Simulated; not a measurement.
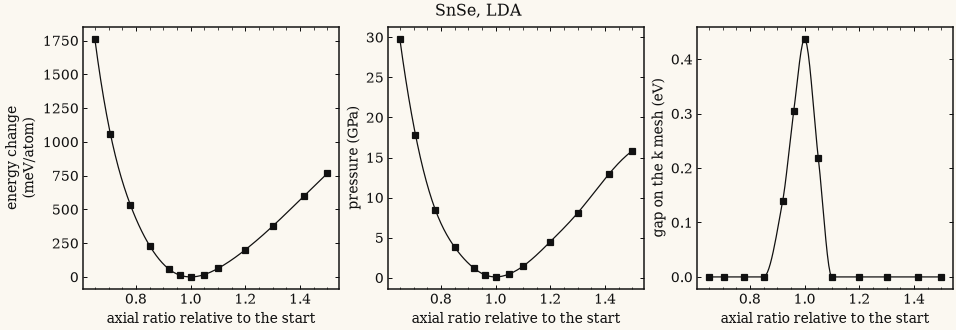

Plotted: energy change, pressure and gap on the k mesh against relative axial ratio for SnSe, space group Fm-3m (No. 225).

The given structure:
```
CELL_PARAMETERS angstrom
0.00000 2.94665 2.94665
2.94665 0.00000 2.94665
2.94665 2.94665 0.00000
ATOMIC_POSITIONS crystal
Sn 0.00000 0.00000 0.00000
Se 0.50000 0.50000 0.50000
```

How it was computed, with an electronic-structure code: deformation of a crystal at fixed volume, lengths along the axis scaled against those across it, fractional coordinates fixed, by plane-wave density functional theory with PAW datasets, free energies less that of the undisturbed cell, pressure positive in compression; scalar-relativistic. Level: LDA, no spin polarisation.

wave cutoff 420 eV; k mesh 10×10×10; occupations Gaussian; smearing width 0.05 eV; k shift (0, 0, 0) (mesh steps); start relaxed; path tetragonal; axis direction (0, 0, 1) (Cartesian unit vector).

Question: Where is the energy change lowest, and are there other minima?

Answer: The lowest computed point is at relative axial ratio 1.000 (0 meV/atom), in a single well.

Question: What does the pressure do across the range?

Answer: It goes from 29.8 GPa at relative axial ratio 0.650 to 15.8 GPa at 1.500, not monotonically, with a low of 0.1 GPa at 1.000.

Question: What happens to the gap?

Answer: It is closed at 9 of the 13 points and is largest, 0.437 eV, at 1.000.

Keep in mind: gap closes along the scan on a mesh chosen for the insulator.

Run times: 13 of the runs behind this (LDA single point; inputs of 2 atoms) took 7.9 to 15 s of wall time each (median 12 s), on one thread of Intel Xeon at 2.5 GHz (Skylake/Cascade Lake). Launch command: `dft run input.yaml --threads 1 --pin off --max-ram 2560MiB --backend cpu --events-out ev --progress --plain --runs-dir out`. The hosts were shared, so the times are rough. The program was a development build.
